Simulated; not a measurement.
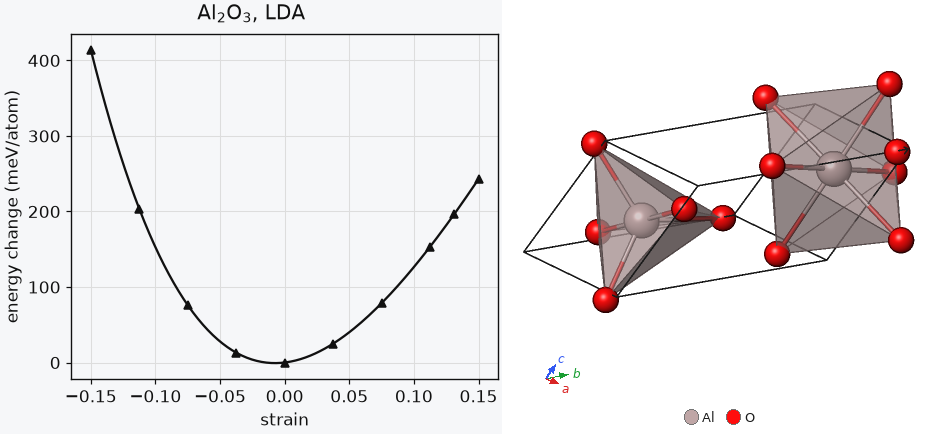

The figure shows the energy change against strain for Al₂O₃, space group R3m (No. 160). The cell is drawn beside the plot.

The given structure:
```xyz
5
Lattice="1.5008 0.8665 5.7667 -1.5008 0.8665 5.7667 0.0000 -1.7330 5.7667" Properties=species:S:1:pos:R:3 pbc="T T T"
Al    0.0000    0.0000   13.9623
Al    0.0000    0.0000    5.3066
O     0.0000    0.0000   16.8128
O     0.0000    0.0000    7.2293
O     0.0000    0.0000    3.3475
```

Method: homogeneous strain of a crystal along one Voigt pattern with engineering shear, fractional coordinates fixed, by plane-wave density functional theory with PAW datasets, free energies less that of the undisturbed cell, pressure positive in compression; scalar-relativistic. Level: LDA, no spin polarisation.

wave cutoff 420 eV; k mesh 12×12×12; occupations Gaussian; smearing width 0.05 eV; k shift (0, 0, 0) (mesh steps); start as given; strain pattern (1, 0, 0, 0, 0, 0) (xx yy zz yz xz xy with engineering shear).

From this curve and the settings, what does the calculation give for the tensile stress summed over the strain pattern, pressure and gap on the k mesh at the same points?

The tensile stress summed over the strain pattern rises from −123 GPa at strain −0.1500 to 45 GPa at 0.1500, and changes sign near −0.007. The pressure falls from 56.5 GPa at strain −0.1500 to −25.8 GPa at 0.1500, and changes sign near −0.015. The gap on the k mesh stays open and runs from 5.456 eV at strain −0.1500 to 2.639 eV at 0.1500.

```
 strain  tensile stress summed over the strain pattern (GPa)  pressure (GPa)  gap on the k mesh (eV)
-0.1500                                                 -123            56.5                   5.456
-0.1125                                                  -79            35.5                   5.253
-0.0750                                                  -44            19.0                   4.960
-0.0375                                                  -17             6.1                   4.606
 0.0000                                                    4            -3.9                   4.217
 0.0375                                                   19           -11.7                   3.814
 0.0750                                                   31           -17.7                   3.410
 0.1125                                                   39           -22.3                   3.016
 0.1312                                                   43           -24.2                   2.826
 0.1500                                                   45           -25.8                   2.639
```

Caveats: reference crystal is not relaxed.

Cost: 10 of the runs behind this (LDA single point; inputs of 5 atoms) needed 23 to 90 s of wall time each (median 56 s), on one thread of Intel Xeon at 2.5 GHz (Skylake/Cascade Lake). Launch command: `dft run input.yaml --threads 1 --pin off --max-ram 2560MiB --backend cpu --events-out ev --progress --plain --runs-dir out`. The hosts were shared, so the times are rough. The program was a development build.
